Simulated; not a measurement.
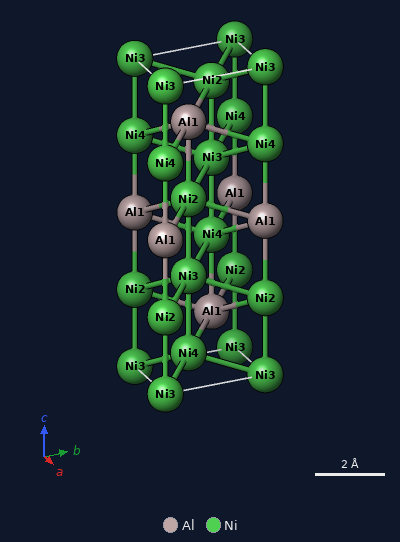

Fig. 1: The structure as given in the input (ball-and-stick view of the cell 3 times as large as that of the calculation, set on its symmetry axes, seen slightly off an axis; atoms are numbered from 1 in the order of the input).

**AlNi₃: single-point calculation**

The run: single-point calculation of AlNi₃ (4 atoms in the cell). Method and program: DFT PBE, scalar-relativistic, plane waves, PAW, PAW set soft_1, no spin polarisation.

The structure derives from a Materials Project entry. Figures and captions count atoms from 1; the log counts them from 0 in places.

Input:
```yaml
crystal:
  lattice:
    - [-0.1105166568, 2.7039992214, 2.7039992214]
    - [2.7039992214, -0.1105166568, 2.7039992214]
    - [2.7039992214, 2.7039992214, -0.1105166568]
  atoms:
    - { symbol: Al, position: [0.5, 0.5, 0.5] }
    - { symbol: Ni, position: [0.25, 0.25, 0.25] }
    - { symbol: Ni, position: [0.0, 0.0, 0.0] }
    - { symbol: Ni, position: [0.75, 0.75, 0.75] }
basis:
  ecutwfc: 520.0
kpoints:
  mp_grid: { grid: [14, 14, 14] }
hamiltonian:
  xc: pbe
  pseudopotentials: { kind: paw, paw: { folder: soft_1 } }
scf:
  occupations: { method: gaussian, width: 0.15 }
output:
  forces: true
  stress: true
  eigenvalues: true
  write_density: true
  write_potential: true
  elf: true
  volumetric_format: npy
```

Command:
```bash
dft run input.yaml --threads 4 --pin off --max-ram 8192MiB --backend cpu --events-out ev --progress --plain --runs-dir out
```

What the program printed:
```
Engine: dft, aarch64-unknown-linux-gnu
Pseudopotentials: kind: paw
Pseudopotential: Al, paw, valence charge 3, recommended cutoff 420 eV (normal), [file]
Pseudopotential: Ni, paw, valence charge 18, recommended cutoff 420 eV (normal), [file]
Functional definition: PBE
  parameter kappa = 0.804
  parameter beta = 0.06672455060314922
  exchange = pbe_x(kappa = kappa, mu = beta*pi^2/3)
  correlation = pbe_c(beta = beta)
Crystal: 4 atoms, lattice volume = 41.964 Å³
Basis set: ecut = 520 eV, 1133 PW (Γ), exchange–correlation on 60×60×60 points (8 copies of the dense FFT grid, shifted against one another)
Bands: 35, of which v1, the nominal top of the filled ones, is band 29 counted from 1 (28 counted from 0)
Symmetry: 12 space group operations
Space group: R-3m (ITA 166), of the structure as read, at distance tolerance 3.5e-5 Å
k-points: 288 of 2744
Non-local potential: Al, projectors of the file, l = 0: 2, l = 1: 2, l = 2: 1
Non-local potential: Ni, projectors of the file, l = 0: 3, l = 1: 2, l = 2: 3, l = 3: 1
PAW form: soft (Blöchl's): semilocal exchange-correlation on the pseudo side does not see the compensation charge
PAW one-centre angular grid: Al, 110 points (default); XC on 64 Gauss nodes
PAW one-centre angular grid: Ni, 590 points (default); XC on 64 Gauss nodes
Initial density: superposition of atomic densities (chi_scale 0.1, normalization cell, long waves kept (reshape's long-wave potential 0.00 eV rms))
Initial wavefunctions: pseudopotential atomic-orbital guess
Functional: x = pbe(κ = 0.804, μ = 0.2195149727645171), c = pbe(β = 0.06672455060314922)
SCF iter   1: F=—  HF=-18058.356669 eV  |F-HF|=—  |Δ(HF+E_count)|=         —  Δρ=6.40e-2  dr2=1.56e0  ethr=3.10e-3  ⟨swp⟩=5.1  Hψ=40211  notcnv=0
preconditioner: auto → Kerker (q_TF=auto, 2.871 Å⁻¹)  [metal: Δε(μ)=0.009 eV  Ē_g=8.214 eV  σ=0.150 eV  W_gap=0.03  n_scr=14 (ndim 8)  ℏωp=32.9 eV  f_vac=0.000  D(μ)=2.09/eV (n_scr^D=14)]
SCF iter   2: F=—  HF=-18058.082812 eV  |F-HF|=—  |Δ(HF+E_count)|=   2.74e-1  Δρ=2.83e-2  dr2=4.87e-1  ethr=2.73e-3  ⟨swp⟩=2.4  Hψ=13951  notcnv=0  defer=384
SCF iter   3: F=—  HF=-18057.927782 eV  |F-HF|=—  |Δ(HF+E_count)|=   1.55e-1  Δρ=1.77e-2  dr2=1.61e-1  ethr=8.54e-4  ⟨swp⟩=2.0  Hψ=13492  notcnv=0  defer=384
SCF iter   4: F=—  HF=-18057.883282 eV  |F-HF|=—  |Δ(HF+E_count)|=   4.45e-2  Δρ=4.53e-3  dr2=6.20e-3  ethr=2.82e-4  ⟨swp⟩=2.0  Hψ=15508  notcnv=0  defer=381
SCF iter   5: F=—  HF=-18057.882857 eV  |F-HF|=—  |Δ(HF+E_count)|=   4.25e-4  Δρ=1.38e-3  dr2=1.03e-3  ethr=1.09e-5  ⟨swp⟩=2.6  Hψ=19160  notcnv=0  defer=361
SCF iter   6: F=—  HF=-18057.882451 eV  |F-HF|=—  |Δ(HF+E_count)|=   4.06e-4  Δρ=2.56e-4  dr2=2.11e-5  ethr=1.81e-6  ⟨swp⟩=2.0  Hψ=14390  notcnv=0  defer=361
SCF iter   7: F=—  HF=-18057.882433 eV  |F-HF|=—  |Δ(HF+E_count)|=   1.78e-5  Δρ=1.25e-4  dr2=3.18e-6  ethr=3.70e-8  ⟨swp⟩=2.0  Hψ=18093  notcnv=0  defer=361
SCF iter   8: F=—  HF=-18057.882438 eV  |F-HF|=—  |Δ(HF+E_count)|=   5.38e-6  Δρ=4.29e-5  dr2=5.81e-7  ethr=5.57e-9  ⟨swp⟩=2.4  Hψ=14667  notcnv=0  defer=361
SCF iter   9: F=-18057.882438 eV  HF=-18057.882438 eV  |F-HF|=1.06e-8  |Δ(HF+E_count)|=   6.60e-8  Δρ=6.38e-6  dr2=1.48e-8  ethr=1.75e-10  ⟨swp⟩=12.6  Hψ=76100  notcnv=0
SCF 1 converged in 9 iterations: F = -18057.882438 eV  dr2 = 1.48e-8
  greatest PAW one-centre occupation: 1.001 electrons in one spin orbital (limit 2), on the Ni atom at site 3 (counted from 0), in its partial waves of l = 1
```

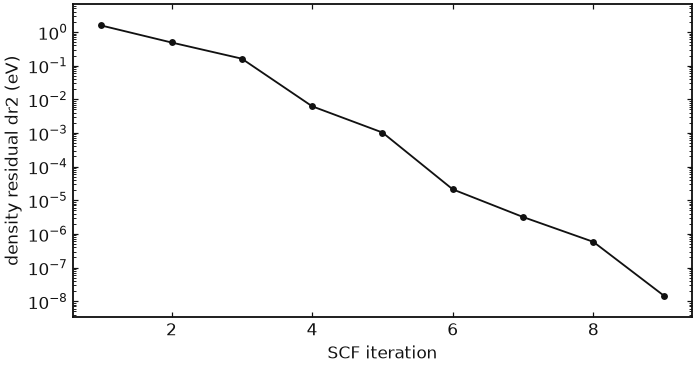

Fig. 2: Convergence of the self-consistent field: density residual dr2 against the SCF iteration. The residual falls at every step.

```
SCF converged after 9 iterations
Free energy (F): -18057.882438 eV
Harris-Foulkes:  -18057.882438 eV  (|F-HF|=1.06e-8)
Internal energy: -18057.853316 eV  (E = F + TS)
E sigma→0 (E₀):  -18057.867877 eV
Entropy (-TS):   -0.029122 eV (-7.281 meV/atom)
Fermi energy:    17.265896 eV
--- Per-component energies (eV) ---
  E_band       = -862.117737
  E_kinetic    = 1055.801761
  E_local      = -9552.974005  (includes V_loc(G=0)·N_el)
  E_nonlocal   = -339.424471
  E_hartree    = 5130.029141
  E_xc         = -380.995278
  E_vxc        = -472.349938  (∫ρ·V_xc dr)
  E_paw        = -5446.475743  (= ΣΔE_a)
  E_vpaw       = -1813.241914  (= ΣTr[D̂ρ^β])
  E_aug_tail   = 0.001278  (compensation charges beyond the density's cutoff)
  E_ewald      = -8523.815998
  E_smearing   = -0.029122  (= −TS)
  E_closure    = 0.000000  (closes the sum)
  Σ components = -18057.882438   (vs F -18057.882438, Δ=0.00e0)
--- Forces (eV/Å), atoms counted from 1 ---
  atom   1  Al    -0.00000000    -0.00000000    -0.00000000
  atom   2  Ni     0.07825916     0.07825916     0.07825916
  atom   3  Ni    -0.00000000    -0.00000000    -0.00000000
  atom   4  Ni    -0.07825916    -0.07825916    -0.07825916
  max |Σ_I F_I| component: 2.78e-17 eV/Å
--- Stress (GPa, compression-positive) ---
       19.177814       8.159788       8.159788
        8.159788      19.177814       8.159788
        8.159788       8.159788      19.177814
  P = ⅓ Tr σ = 19.1778 GPa (191.778 kbar)
--- Band table (eV; the first three rows and the last of 288) ---
  k-point 0: bands = ["-85.8603", "-85.8486", "-85.6036", "-46.3315", "-46.3246", "-46.2697", "-46.2697", "-46.2496", "-46.2496", "-46.0218", "-45.9950", "-45.9950", "6.6728", "13.3604", "13.3604", "13.4820", "13.4820", "13.6315", "14.5769", "14.7338", "14.7338", "16.2293", "16.2293", "16.3526", "16.6616", "16.6616", "16.7309", "16.7309", "22.5536", "22.5536", "23.1528", "23.2489", "23.2489", "23.5928", "25.2028"]
  k-point 1: bands = ["-85.8601", "-85.8487", "-85.6038", "-46.3331", "-46.3232", "-46.2707", "-46.2697", "-46.2498", "-46.2483", "-46.0217", "-45.9952", "-45.9948", "6.7495", "13.3126", "13.3494", "13.4509", "13.5676", "13.6782", "14.5754", "14.7157", "14.7222", "16.1726", "16.1798", "16.2850", "16.6795", "16.6860", "16.7188", "16.7319", "21.6084", "22.3558", "22.7730", "23.4912", "23.7762", "23.8947", "25.3860"]
  k-point 2: bands = ["-85.8595", "-85.8490", "-85.6041", "-46.3363", "-46.3207", "-46.2726", "-46.2698", "-46.2503", "-46.2458", "-46.0214", "-45.9957", "-45.9942", "6.9780", "13.2670", "13.3168", "13.3589", "13.7219", "13.8032", "14.5700", "14.6420", "14.6913", "16.0216", "16.0553", "16.1367", "16.6838", "16.6990", "16.7275", "16.7477", "20.3204", "22.0649", "22.4421", "23.7986", "23.8267", "24.0700", "25.5774"]
  k-point 287: bands = ["-85.8529", "-85.8528", "-85.6070", "-46.3426", "-46.3110", "-46.2747", "-46.2747", "-46.2534", "-46.2534", "-46.0262", "-45.9864", "-45.9864", "10.2108", "10.7386", "13.4445", "13.4445", "14.1517", "14.4474", "14.4474", "14.6620", "14.6620", "15.3389", "15.3794", "15.3794", "16.4638", "16.4638", "16.8033", "16.8033", "17.1307", "21.3253", "21.3253", "21.9478", "21.9478", "22.6007", "25.2234"]
```

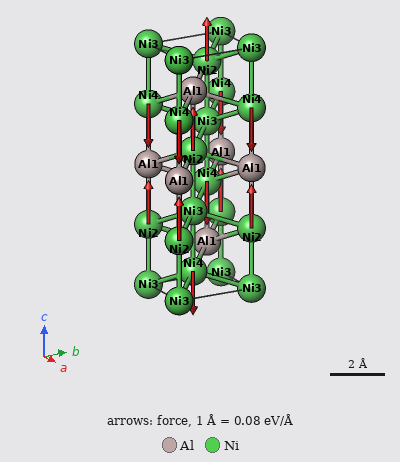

Fig. 3: Forces on the atoms as red arrows (ball-and-stick view of the cell 3 times as large as that of the calculation, set on its symmetry axes, seen slightly off an axis; atoms are numbered from 1 in the order of the input). The largest act on Ni2, Ni4 (0.14 eV/Å). The geometry is not a stationary point of this energy.

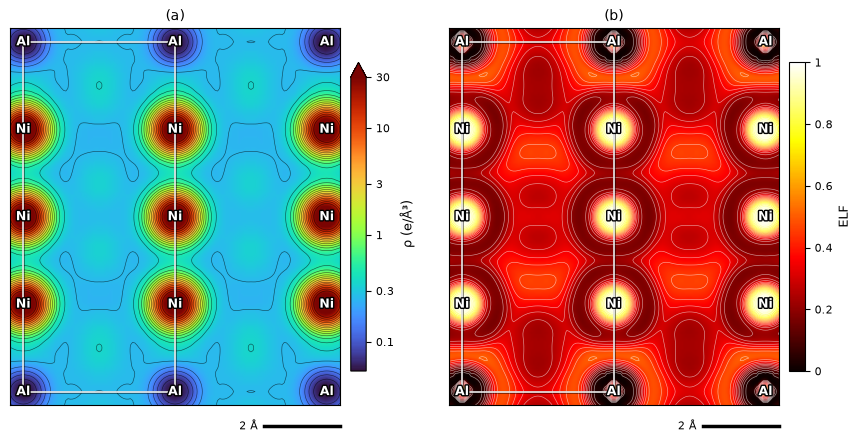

Fig. 4: (a) valence pseudo-density; (b) electron localisation function on the (100) plane of the conventional cell. The section cuts through Al and Ni sites. Al–Ni (2.29 Å): ρ is about 0.39 e/Å³ halfway; the ELF is about 0.40 at the midpoint (metallic bonding. Ni–Ni (2.29 Å): the density is about 0.44 e/Å³ at the midpoint; the ELF is about 0.20 at the midpoint; no localised pair between them. Away from the nuclei the density in this plane falls to 0.24 e/Å³ at its lowest. The strong features right at Ni lie inside the PAW spheres (semicore, d or f shells) and say nothing about bonding. The plotted fields are those of the smooth pseudo-waves, so they aren't physical inside the PAW spheres.

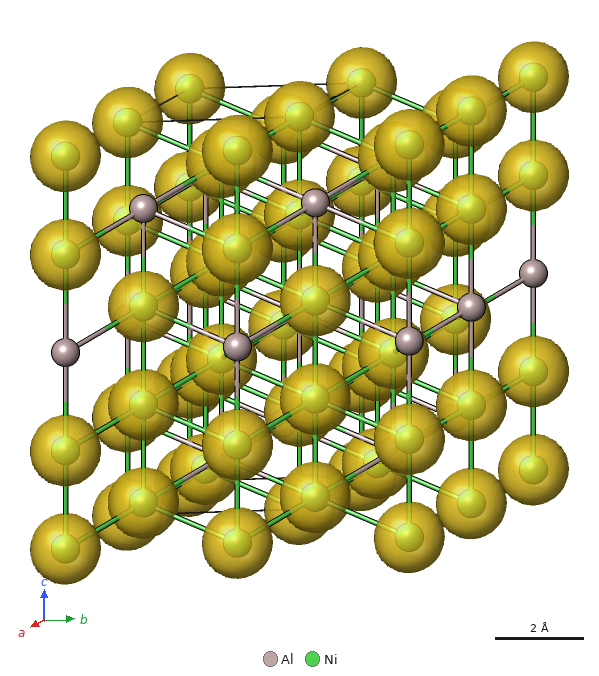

Fig. 5: Isosurface of the valence charge density (pseudo) at 1 e/Å³ (yellow), seen slightly off an axis. Sticks mark near contacts. The outline is the cell set on symmetry axes. At this value the density breaks into separate islands; it holds about 80 % of the electrons treated as valence (semicore included). It is pinched off along the Al–Ni (2.29 Å), Ni–Ni (2.29 Å), Al–Ni (2.42 Å) and Ni–Ni (2.42 Å) contacts. On the grid the lowest density along these lines, outside the cores, is 0.31 e/Å³ (Al–Ni, 2.29 Å), 0.44 e/Å³ (Ni–Ni, 2.29 Å), 0.26 e/Å³ (Al–Ni, 2.42 Å) and 0.36 e/Å³ (Ni–Ni, 2.42 Å).

Summary:

- outcome: converged
- space group (tolerance 0.01 Å): R-3m (166)
- electrons treated: 57
- free energy: −18057.8824 eV
- Fermi energy: 17.266 eV
- gap on the k-point mesh: none (metallic)
- pressure: 19.18 GPa
- largest force (length of the vector): 0.136 eV/Å
- hardware: 4 threads of Arm Neoverse N1, 98 GiB of memory available, shared host
- wall time: 19 s (CPU time 75 s)
- peak memory: 0.67 GiB

The run has no spin polarisation, so a magnetic state may lie lower. The cell is under a pressure of 19.2 GPa at this level, so it is not at its volume of zero pressure.
